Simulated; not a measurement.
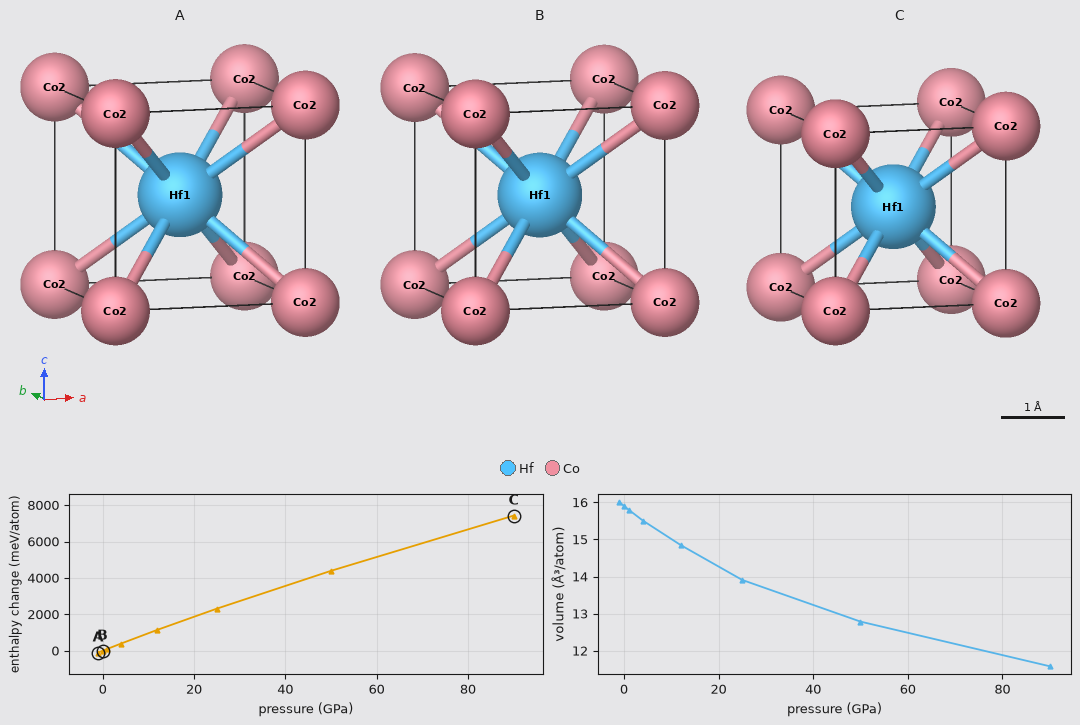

Members of a series of calculations on solid HfCo (set up in Pm-3m), marked on the first curve. The picture is a ball-and-stick view of the cell of the calculation, seen slightly off an axis.

The calculation used DFT PBE, scalar-relativistic, plane waves, PAW. Set-up: plane-wave cutoff 420 eV; k-point mesh 14 × 14 × 14; occupations gaussian; smearing width 0.1 eV; collinear spin.

Describe the series.

Answer. The structure is relaxed at several pressures. A (pressure −1.0 GPa): enthalpy change −99.6 meV/atom, volume 16.01 Å³ per atom. B (pressure 0.0 GPa): enthalpy change 0.0 meV/atom, volume 15.90 Å³ per atom. C (pressure 90.0 GPa): enthalpy change 7422 meV/atom, volume 11.58 Å³ per atom. The rest compares A with C. The drawn cell changes as follows: a = b = c 3.176 → 2.851 Å (−10.2 %); the volume changes by −27.7 %. Among the bonded contacts that change: Co–Hf 2.750 → 2.469 Å.

Time and hardware: 8 of the runs behind this (inputs of 2 atoms) took 26 to 62 s of wall time each (median 50 s), on one thread of Intel Xeon Platinum 8259CL (Skylake/Cascade Lake), where recorded. Of these: PBE cell relaxation, 62 s. Some hosts were shared with other jobs. The program was a development build.
